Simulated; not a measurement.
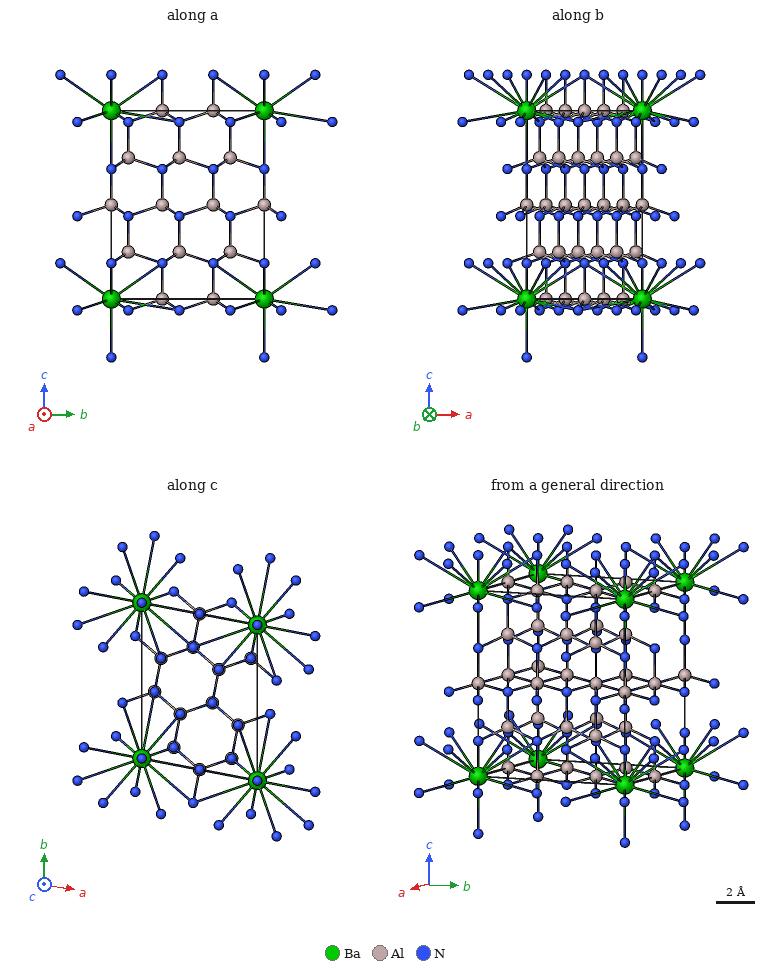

We look at a ball-and-stick model of the crystal along the a axis, along the b axis, along the c axis and from a general direction. The lines enclose the cell (the run's own, in a reduced setting); boundary atoms appear with their images. Some neighbours outside the box are added.

Bond cut-offs: Al–N up to 2.38 Å, Ba–N up to 3.72 Å (cut-off distances).

The composition is BaAl23N24.

Describe the environment of the Al atoms.

Each Al has four N in a tetrahedral arrangement at about 1.9 Å.

What is the topology of the bonding, in broad terms?

The bonds build a three-dimensional framework.

It derives from a structure as deposited in the Crystallography Open Database, repeated into a supercell with a point defect put in. Earlier steps of the study may have refined or changed the cell and positions. It was the input of a calculation with the program.

At this level of theory the cell isn't at rest (compressed, at 15 GPa and force components up to 13.9 eV/Å), so its distances can differ from those at equilibrium, the more so the softer the solid.

Cost: the run behind this (48 atoms in its input) took 2.8 min (wall time) on one thread of AMD EPYC 7R43 (Zen 3), with a peak memory of 1.4 GiB. Command: `dft run input.yaml --threads 1 --pin off --max-ram 3072MiB --backend cpu --events-out ev --progress --plain --runs-dir out`. The host was shared, and the program was a development build.
